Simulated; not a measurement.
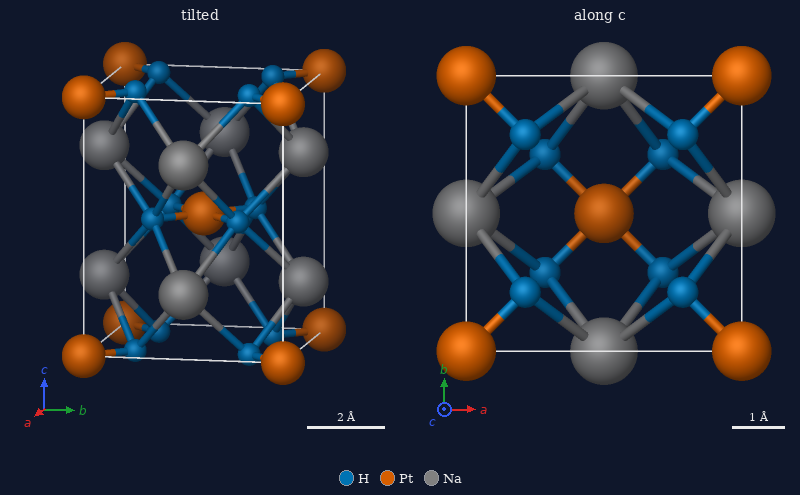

Ball-and-stick drawing of the structure, looking slightly off an axis and along the c axis. Atoms at the boundary of the conventional unit cell (the box) are drawn once for each face, edge or corner they touch. Cell: a = 5.31 Å, b = 5.31 Å, c = 6.85 Å, α = 90.00°, β = 90.00°, γ = 90.00°.

About the cell: it is a structure as deposited in the Crystallography Open Database, scaled to 102.3 % of the listed volume, and it is unrelaxed. A calculation with the program used it as input.

**In words:**

The material is Na$_{2}$H$_{4}$Pt. The structure has I4/mmm (No. 139) symmetry and a body-centred tetragonal lattice. Cell content 4 Na, 8 H, 2 Pt; Z = 2. The neighbours of H are four Na and one Pt in a distorted square pyramidal arrangement (about 2.6 Å to Na, 1.6 Å to Pt). Each Pt is bonded to four H in a square planar arrangement at about 1.6 Å. Na sits among eight H in a distorted cubic arrangement at about 2.6 Å. The bonds build a three-dimensional framework.

Electronic-structure method: DFT, PAW plane waves, PBE0. Parameters: a plane-wave cutoff of 420 eV, k-points about 0.56 Å⁻¹ apart, Methfessel-Paxton smearing of 0.013 eV, no spin polarisation.

**Does it come out as a metal, or with a gap?**

An insulator at this level, with a gap of 4.65 eV on the k-mesh.

**Give the Bader charge of each element.**

Na +0.86 e; H -0.35 e; Pt -0.32 e.

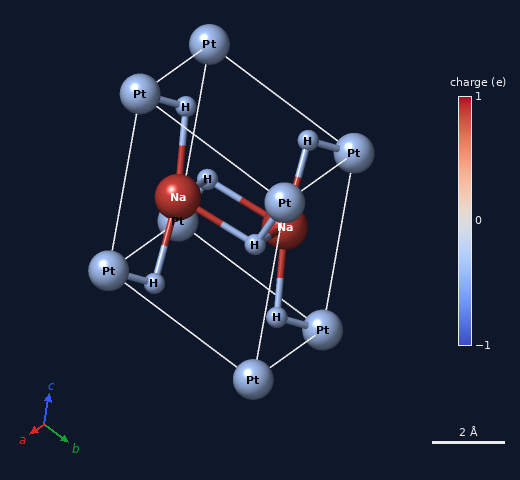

The atoms coloured by those charges. The run's cell of 7 atoms is drawn, so axes and origin can differ from the first picture.

**Has the structure come to rest?**

No. The largest force is 0.71 eV/Å, on H. The pressure is 1.3 GPa. The stress isn't hydrostatic: its largest component is 2.8 GPa in size.

Timing: the run behind this (7 atoms in its input) needed 63 s (wall time) on 2 threads of Intel Xeon Platinum 8488C (Sapphire Rapids), with a peak memory of 0.81 GiB. Launch command: `dft run input.yaml --threads 2 --pin off --max-ram 5120MiB --backend cpu --events-out ev --progress --plain --runs-dir out`. The host was shared, and the program was a development build.
